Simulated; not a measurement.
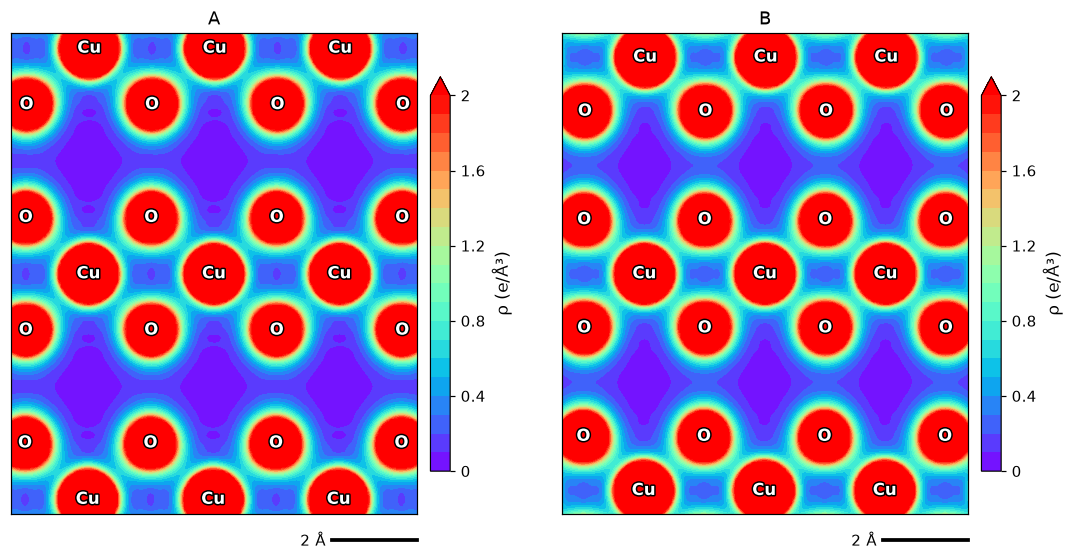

CuO. The valence electron density of two cells that differ in size, on the (010) plane of each (indices in the axes of the calculation cell), at one length scale and on one colour scale; one has 10.1 and the other 11.4 Å³ an atom.

Theory: Kohn-Sham DFT of a periodic cell, r2SCAN, built-in PAW.

The larger cell:

```cif
data_structure
_symmetry_space_group_name_H-M 'P 1'
_symmetry_Int_Tables_number 1
_cell_length_a 2.9360
_cell_length_b 2.9360
_cell_length_c 5.2779
_cell_angle_alpha 89.807
_cell_angle_beta 89.806
_cell_angle_gamma 89.223
_cell_volume 45.49
loop_
_atom_site_label
_atom_site_type_symbol
_atom_site_fract_x
_atom_site_fract_y
_atom_site_fract_z
_atom_site_occupancy
Cu1 Cu 0.00000 0.50000 0.00000 1
Cu2 Cu 0.50000 0.00000 0.50000 1
O1 O 0.99842 0.00167 0.74989 1
O2 O 0.00158 0.99833 0.25011 1
```

The smaller cell: a = 2.821 Å, b = 2.821 Å, c = 5.071 Å, α = 89.81°, β = 89.81°, γ = 89.22°.

Which panel shows the smaller cell, and what does the compression change?

Answer. Panel B is the smaller cell, by 11 % in volume. From the larger cell to the smaller, the shortest Cu–O contact goes from 1.97 to 1.90 Å, and the density at its midpoint from 0.61 to 0.73 e/Å³; the pressure goes from −9 to 12 GPa.

Time and hardware: of two timed runs behind this (r2SCAN single point; inputs of 4 atoms), the shorter needed 16 s of wall time and the longer 17 s, on 2 threads of Arm Neoverse V2. Launch command: `dft run input.yaml --threads 2 --pin off --max-ram 5632MiB --backend cpu --events-out ev --progress --plain --runs-dir out`. The hosts were shared with other jobs. The program was a development build.
